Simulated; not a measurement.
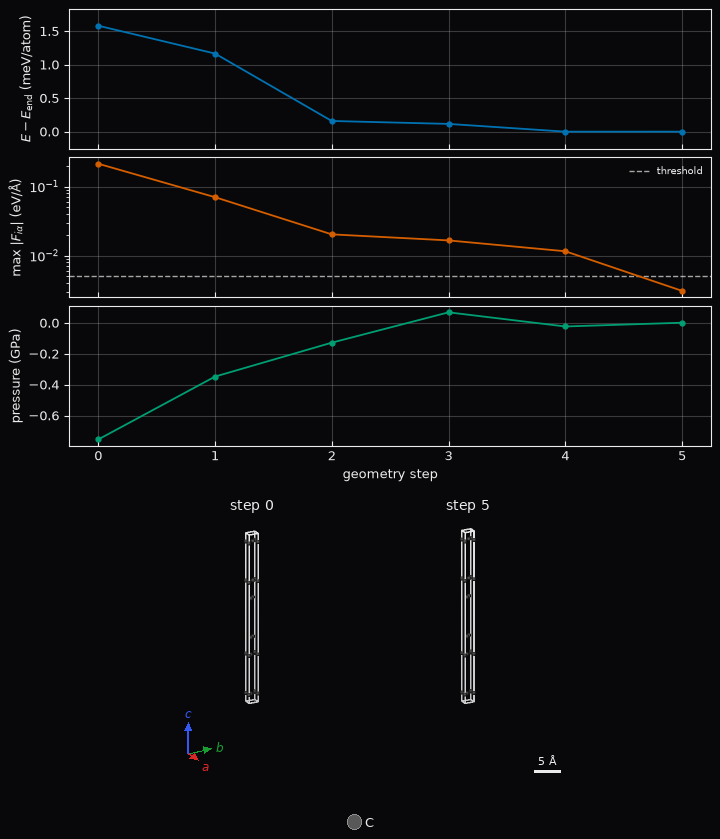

First and last geometry of a relaxation of crystalline C (set up in R-3m), with the history of the run. A ball-and-stick model of the conventional cell (3 times the calculation's cell), seen slightly off an axis. Lengths and directions refer to the drawn axes.

These are results of DFT r2SCAN, scalar-relativistic, plane waves, PAW, not measurements. Settings: plane-wave cutoff 500 eV; k-point mesh 21 × 21 × 21; occupations gaussian; smearing width 0.1 eV; no spin polarisation; cell and atoms relaxed; force threshold 0.005 eV/Å; at most 80 steps.

**Did the run converge, and what did it change?**

The run was cut off at its time limit before it had confirmed the relaxation, so the last structure need not be the relaxed one. The energy falls by 1.6 meV per atom in 5 geometry steps. Largest force component: 0.21 eV/Å at the start, 0.0031 eV/Å at the end. Pressure: −0.76 GPa at the start and 0.00 GPa at the end. The largest moves relative to the cell, 0.065 Å, are those of C atoms. Cell: a = b 2.460 → 2.456 Å (−0.2 %), c 33.450 → 33.929 Å (+1.4 %). Volume +1.1 %. The space group stays R-3m (No. 166).
